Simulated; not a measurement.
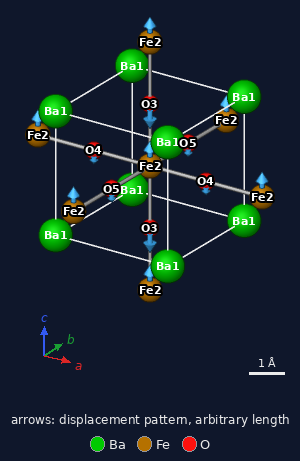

The lowest optical mode of crystalline BaFeO$_{3}$, space group Pm-3m (No. 221), at the zone centre. The blue arrows are the displacements of the atoms (eigenvector over the root of the mass), of arbitrary overall length and sign. Style: ball-and-stick. Shown: the cell of the calculation, from a free direction. Only the shorter bonds are drawn.

Computed with DFT PBE, scalar-relativistic, plane waves, PAW. Set-up: plane-wave cutoff 420 eV; k-point mesh 10 × 10 × 10; occupations gaussian; smearing width 0.2 eV; collinear spin.

The frequencies depend somewhat on the k-mesh and the smearing.

Is the structure stable against all modes at this point?

Yes: this softest mode has a real frequency, and so have all others here. That speaks for this wave vector alone: the rest of the zone isn't judged here. This is the T₁u mode (triply degenerate; one member of the set is drawn) at 13.4 meV, the lowest optical level, infrared-active by symmetry. All motion is along c; it stretches short Fe–O bonds (1.97 Å); the kinetic energy is shared as Fe 64 %, O 32 %, Ba 4 %. In this calculation the crystal has no gap, so free carriers would screen its infrared response.

The PBE phonon run behind this took 49 min of wall time on one thread of Intel Xeon at 2.7 GHz, with a peak memory of 1.9 GiB. Launch command: `dft run input.yaml --threads 1 --pin off --max-ram 2560MiB --backend cpu --events-out ev --progress --plain --runs-dir out`. The host was shared, so the time is rough. The program was a development build.
